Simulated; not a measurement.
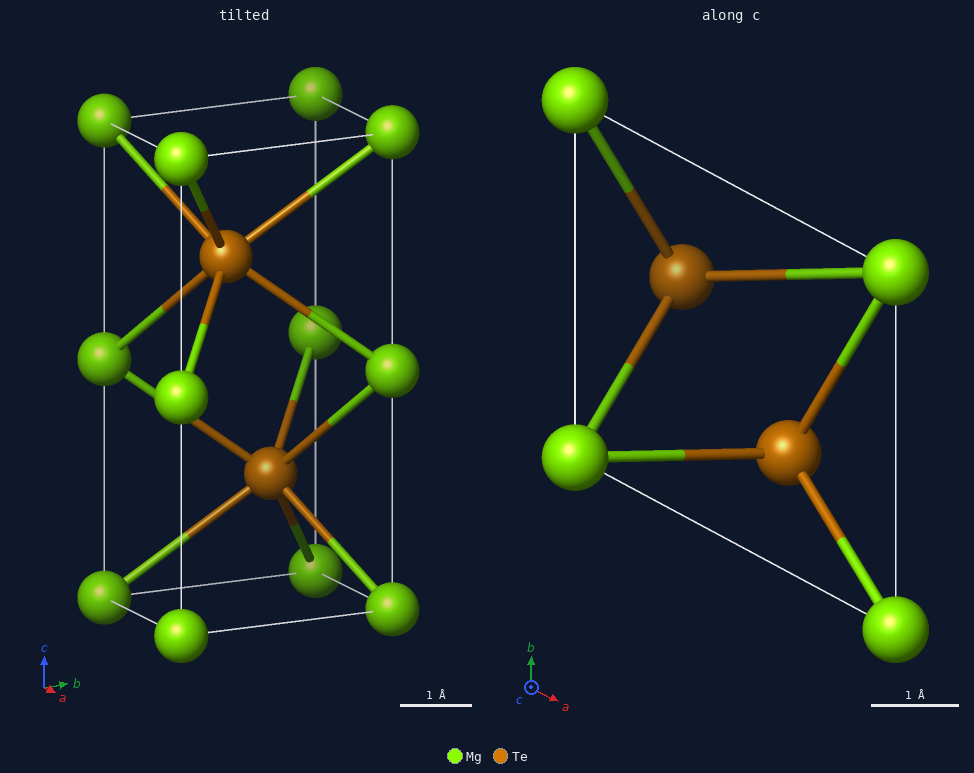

The image is a ball-and-stick drawing of a crystal, viewed slightly off an axis and along the c axis. The lines enclose the unit cell; boundary atoms appear with their images.

MgTe, a = 4.211 Å, b = 4.135 Å, c = 6.861 Å, α = 90.00°, β = 90.00°, γ = 118.21°. Strictly the space group is P2_1/m (No. 11, within 0.01 Å). It is a distorted form of a primitive hexagonal structure, space group P6_3/mmc (No. 194) within 0.45 Å: nickel arsenide (NiAs) type. The structure comes from a structure listed in the Materials Project. The cell was then strained or its atoms displaced on purpose. It went into a calculation with the program.

This one geometry was computed with an electronic-structure code (DFT, plane waves, PAW) at three levels of theory: HSE06, r2SCAN and PBE. It was relaxed with r2SCAN and then strained.

How does the band gap change with the level of theory?

PBE: a gap of 0.87 eV, indirect; r2SCAN: a gap of 1.41 eV, indirect; HSE06: a gap of 1.51 eV, indirect.

Collect the results in a table.

| level | cutoff (eV) | k-mesh of the run's cell | gap (eV) | pressure (GPa) |
| --- | --- | --- | --- | --- |
| HSE06 | 420 | 6×6×4 | 1.51 | -0.4 |
| r2SCAN | 500 | 12×12×4 | 1.41 | 0.0 |
| PBE | 420 | 12×12×4 | 0.87 | 0.7 |

Gaps are taken on the k-mesh or band path of each run.

Wall-clock times with 4 atoms in the input: PBE single point, 11 s; r2SCAN single point, 32 s; HSE06 single point, 2.6 min. They ran on 4 threads of Arm Neoverse V1. Launch command: `dft run input.yaml --threads 4 --pin off --max-ram 4608MiB --backend cpu --events-out ev --progress --plain --runs-dir out`. Each time covers all that its run computed. The hosts were shared with other jobs. The program was a development build.
